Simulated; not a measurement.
System: Al₃Ru₂, space group I4/mmm (No. 139).

The given structure:
```yaml
crystal:
  lattice:
    - [-1.53668, 1.53668, 7.12583]
    - [1.53668, -1.53668, 7.12583]
    - [1.53668, 1.53668, -7.12583]
  atoms:
    - { symbol: Al, position: [0.00000, 0.00000, 0.00000] }
    - { symbol: Al, position: [0.80626, 0.80626, 0.00000] }
    - { symbol: Al, position: [0.19374, 0.19374, 0.00000] }
    - { symbol: Ru, position: [0.60566, 0.60566, 0.00000] }
    - { symbol: Ru, position: [0.39434, 0.39434, 0.00000] }
```

Method: third-order Birch-Murnaghan fit to density functional energies at scaled volumes of the given relaxed cell, shape and atoms relaxed at each volume (as far as symmetry leaves them free); energies count from the fitted minimum; plane waves with PAW datasets, Γ-centred k mesh. Level: PBEsol, no spin polarisation.

- wave cutoff: 420 eV
- k mesh: 16×16×16
- occupations: Gaussian
- smearing width: 0.1 eV

Predict the energy above the minimum and pressure against volume. The volume takes the values 12.654, 13.058, 13.461, 13.865, 14.269 Å³/atom.

A third-order Birch–Murnaghan fit gives V0 = 13.46 Å³/atom, B0 = 189 GPa and B′ = 4.6. The energy above the minimum is 32.1 meV/atom at volume 12.654 Å³/atom and 25.7 meV/atom at 14.269 Å³/atom; the lowest computed point is at volume 13.461 Å³/atom (0.0 meV/atom). The pressure falls from 13.48 GPa at volume 12.654 Å³/atom to −9.64 GPa at 14.269 Å³/atom, and changes sign near 13.46 Å³/atom. The solid is metallic at every point.

| volume (Å³/atom) | energy above the minimum (meV/atom) | pressure (GPa) |
| --- | --- | --- |
| 12.654 | 32.1 | 13.48 |
| 13.058 | 7.6 | 6.19 |
| 13.461 | 0.0 | 0.00 |
| 13.865 | 6.8 | −5.23 |
| 14.269 | 25.7 | −9.64 |

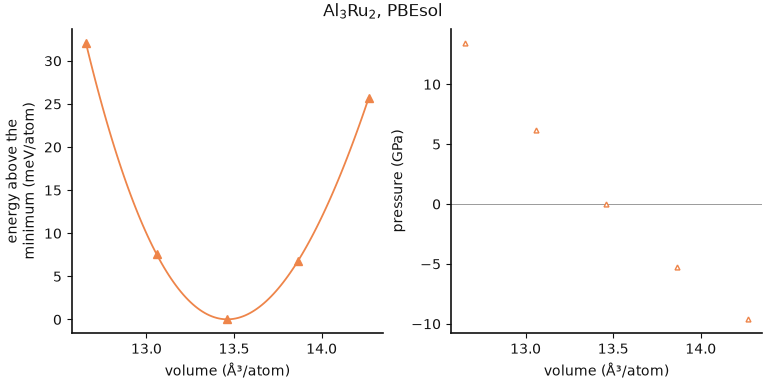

Wall-clock times with 5 atoms in the input, where recorded: PBEsol fixed-volume relaxation (4 runs), 52 to 63 s each; PBEsol cell relaxation, 57 s. They ran on one thread of Intel Xeon 6975P-C (Granite Rapids). Launch command: `dft run input.yaml --threads 1 --pin off --max-ram 2560MiB --backend cpu --events-out ev --progress --plain --runs-dir out`. The times give a sense of scale, and aren't a controlled comparison. The hosts were shared with other jobs. The program was a development build.
